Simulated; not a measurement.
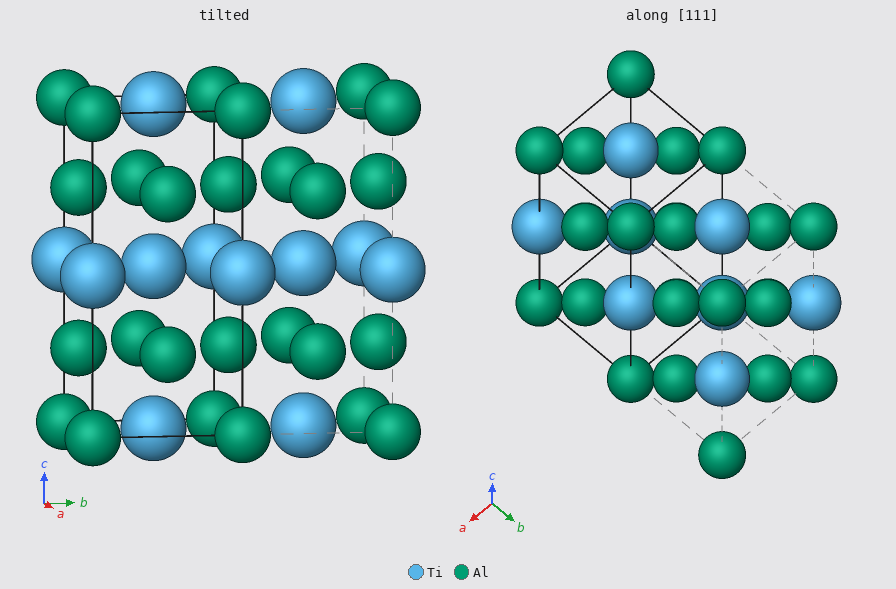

The structure above is drawn in spheres-only style and viewed slightly off an axis and along [111]. The picture spans 1×2×1 cells, one conventional unit cell being drawn with solid lines. Cell: a = 3.846 Å, b = 3.846 Å, c = 8.216 Å, α = 90.00°, β = 90.00°, γ = 90.00°.

Give a description of the structure.

Chemical formula Ti$_{3}$Al$_{5}$. The atoms follow space group P4/mmm (No. 123); the Bravais lattice is primitive tetragonal. One cell contains 3 Ti, 5 Al, 8 atoms in all. Ti takes three kinds of site: 1b with eight Al and four Ti in a cuboctahedral arrangement (about 2.8 Å to Al, 2.7 Å to Ti); 1c with twelve Al in a cuboctahedral arrangement at about 2.7 to 2.8 Å; 1d with eight Al and four Ti in a cuboctahedral arrangement (about 2.8 Å to Al, 2.7 Å to Ti). Al takes two kinds of site: 4i with six Ti and six Al in a cuboctahedral arrangement (about 2.8 Å to Ti, 2.7 to 2.8 Å to Al); 1a with eight Al and four Ti in a cuboctahedral arrangement (about 2.8 Å to Al, 2.7 Å to Ti).

The cell started as a structure listed in the Materials Project. The picture shows the end point of a geometry optimisation with DFT LDA, scalar-relativistic, plane waves, PAW.

The LDA cell relaxation behind this (8 atoms in its input) took 3.1 min on 2 threads of Arm Neoverse V2, with a peak memory of 0.86 GiB. The command was `dft run input.yaml --threads 2 --pin off --max-ram 5120MiB --backend cpu --events-out ev --progress --plain --runs-dir out`. The host was shared, and the program was a development build.
